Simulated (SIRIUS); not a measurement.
# Al: 7 runs along one coordinate

System: Al (Fm-3m, 1 atom in the cell).
Method: Kohn-Sham DFT of a periodic cell, PBEsol, dojo-sr-pbesol-0.4.1-standard, no spin polarisation (SIRIUS 7.10.0).

The 7 runs differ only in the geometry, by an even scaling of the cell at fixed fractional positions. The structure derives from an entry of the Crystallography Open Database.

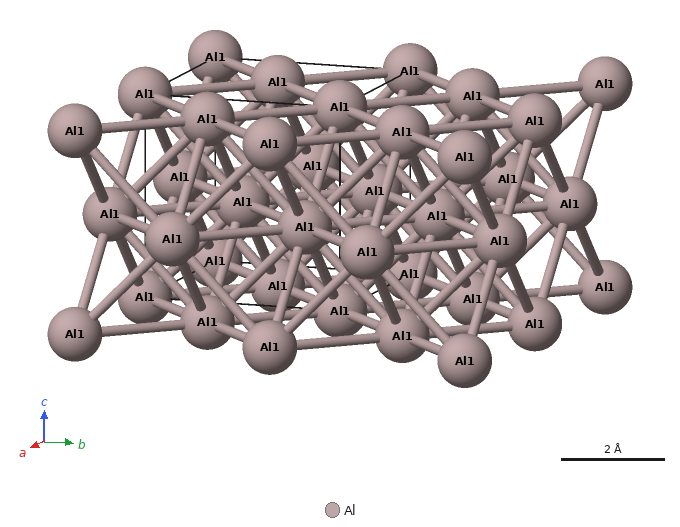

Figure 1. The structure of run 4 (ball-and-stick view of the cell 4 times as large as that of the calculation, set on its symmetry axes, repeated 2 × 2 × 1, seen slightly off an axis; atoms are numbered from 1 in the order of the input). An atom can appear more than once, as a periodic image.

**Input of run 4**
```
{
  "control": {
    "processing_unit": "cpu",
    "verbosity": 2,
    "num_bands_to_print": 7,
    "print_forces": true,
    "print_stress": true
  },
  "parameters": {
    "electronic_structure_method": "pseudopotential",
    "xc_functionals": ["XC_GGA_X_PBE_SOL", "XC_GGA_C_PBE_SOL"],
    "gk_cutoff": 6.4,
    "pw_cutoff": 12.8,
    "ngridk": [11, 11, 11],
    "shiftk": [0, 0, 0],
    "smearing": "fermi_dirac",
    "smearing_width": 0.0018374661,
    "num_bands": 7,
    "num_mag_dims": 0,
    "num_dft_iter": 100,
    "energy_tol": 1e-08,
    "density_tol": 1e-06
  },
  "iterative_solver": {
    "type": "davidson",
    "min_tolerance": 1e-09,
    "tolerance_scale": [0.1, 0.25]
  },
  "mixer": {
    "type": "anderson",
    "beta": 0.7,
    "max_history": 8
  },
  "settings": {
    "tol_ne": 1e-10,
    "pseudo_grid_cutoff": 6.5
  },
  "unit_cell": {
    "lattice_vectors": [
      [0.0, 0.707106781187, 0.707106781187],
      [0.707106781187, 0.0, 0.707106781187],
      [0.707106781187, 0.707106781187, 0.0]
    ],
    "lattice_vectors_scale": 5.4112434042,
    "atom_coordinate_units": "lattice",
    "atom_types": ["Al"],
    "atom_files": {
      "Al": "Al.json"
    },
    "atoms": {
      "Al": [
        [0.0, 0.0, 0.0]
      ]
    }
  }
}
```

Command:
```bash
upf_to_json Al.upf
OMP_NUM_THREADS=1 sirius.scf --input=sirius.json --output=out.json --task=0
```

Lattice vectors (Å) and fractional positions of run 4:
```
   0.000000    2.024805    2.024805
   2.024805    0.000000    2.024805
   2.024805    2.024805    0.000000
Al  0.000000  0.000000  0.000000
```

Run 6 has the same physical settings and fractional positions; its lattice vectors (Å) are:
```
   0.000000    2.051450    2.051450
   2.051450    0.000000    2.051450
   2.051450    2.051450    0.000000
```

**Results, with one run withheld**

```tsv
run	volume per atom (Å³)	free energy per atom, from the lowest run given (meV)	pressure (GPa)
1	15.607	5.51	3.26
2	15.939	0.82	1.29
3	16.271	0.00	−0.48
4	16.603	2.65	−2.06
5	16.935	8.41	−3.48
6	17.267	?	?
7	17.599	27.94	−5.86
```

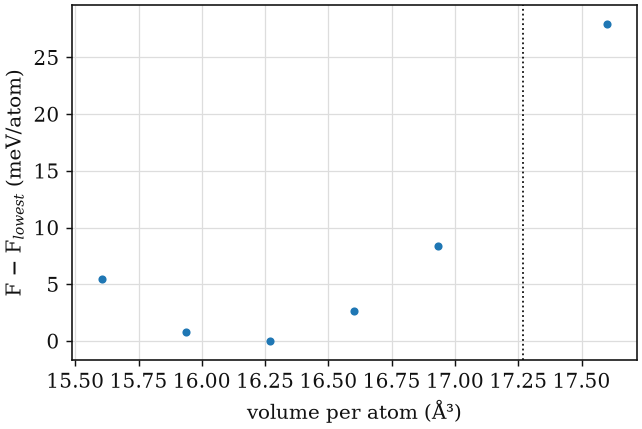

Figure 2. Free energy per atom of the runs given; the dotted line marks run 6.

Fit the runs given and predict run 6.

A cubic polynomial in V^(−2/3) (the Birch–Murnaghan form), fitted to the 6 runs given, misses them by under 0.01 meV per atom. With x = V^(−2/3) − 0.15447 Å⁻², it reads F = 1.2129 − 1448.3 x + 3.8747e+05 x² + 5.7215e+05 x³ (meV per atom). At run 6 it gives 16.93 meV per atom, and the run itself gives 16.94. The slope of the fit gives a pressure −dF/dV of −4.74 GPa there, and the run prints −4.74 GPa. The fit has its minimum at 16.178 Å³ per atom, where V d²F/dV² gives 84 GPa: the bulk modulus at this level, since symmetry fixes the shape and the positions.

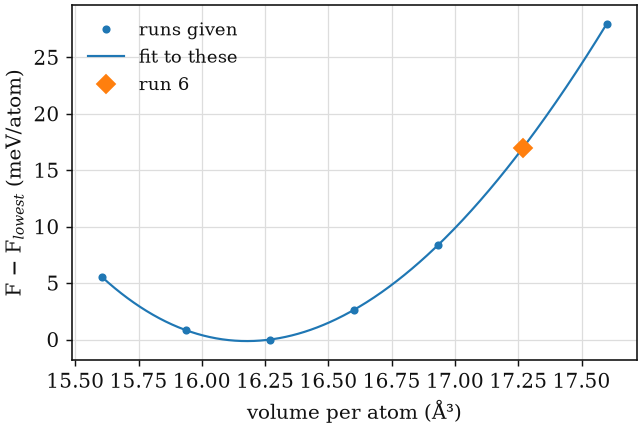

Figure 3. The fit and the withheld run.

**Some lines of the output (run 6)**
```
[...]
[find] Total energy                   :      -2.31968968 (Ha),      -4.63937936 (Ry)
[find] Free energy (E-TS)             :      -2.31983980 (Ha),      -4.63967960 (Ry)
[find] Efermi                         :       0.27288741
[find] Total energy                   :      -2.31969010 (Ha),      -4.63938020 (Ry)
[find] Free energy (E-TS)             :      -2.31984022 (Ha),      -4.63968045 (Ry)
[find] Efermi                         :       0.27289381
[find] Total energy                   :      -2.31969016 (Ha),      -4.63938032 (Ry)
[find] Free energy (E-TS)             :      -2.31984028 (Ha),      -4.63968056 (Ry)
[find] Efermi                         :       0.27289359
[find] Total energy                   :      -2.31969017 (Ha),      -4.63938034 (Ry)
[find] Free energy (E-TS)             :      -2.31984029 (Ha),      -4.63968058 (Ry)
[find] Efermi                         :       0.27289399
[find] Efermi                         :       0.27289388
[find] Efermi                         :       0.27289389
```

Cost: 6 timed runs behind this (PBEsol single point) took 5.1 to 5.8 s of wall time each (median 5.3 s), on one thread of Arm Neoverse V1. The hosts were shared with other jobs, which can slow a run.
